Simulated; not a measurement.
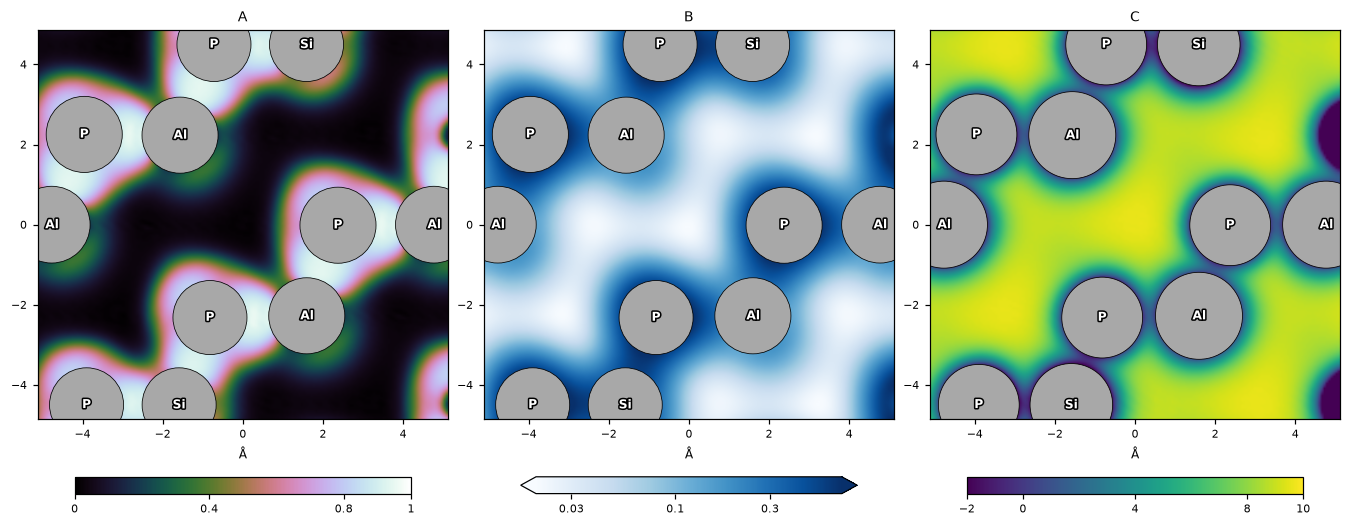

Al15SiP16 (cell with a defect): 3 fields on the (011̄) plane of the calculation cell, with unlabelled colour scales. Grey discs cover the atomic cores.

The program warned that a starting moment wasn't kept; spin-polarised, but the moments vanished.

The calculation used DFT PBE, scalar-relativistic, plane waves, PAW.

### Which field does each panel show? The fields are: electron localisation function, electrostatic potential energy of an electron and valence pseudo-density.

Panel A: electron localisation function. Panel B: valence pseudo-density. Panel C: electrostatic potential energy of an electron (low next to the atoms, rising into the space between them). From the grid: Si–P (2.31 Å): ρ at the midpoint is about 0.63 e/Å³; the ELF peaks at about 0.95 between the atoms, as expected for a shared electron pair. Al–P (2.39 Å): ρ is about 0.5 e/Å³ halfway; the ELF peaks at about 0.95 between the atoms, as expected for a covalent bond.

The PBE relaxation behind this (32 atoms in its input) took 43 s on 4 threads of Arm Neoverse V1, with a peak memory of 1.7 GiB. Command: `dft run input.yaml --threads 4 --pin off --max-ram 8192MiB --backend cpu --events-out ev --progress --plain --runs-dir out`. The host was shared with other jobs. The program was a development build.
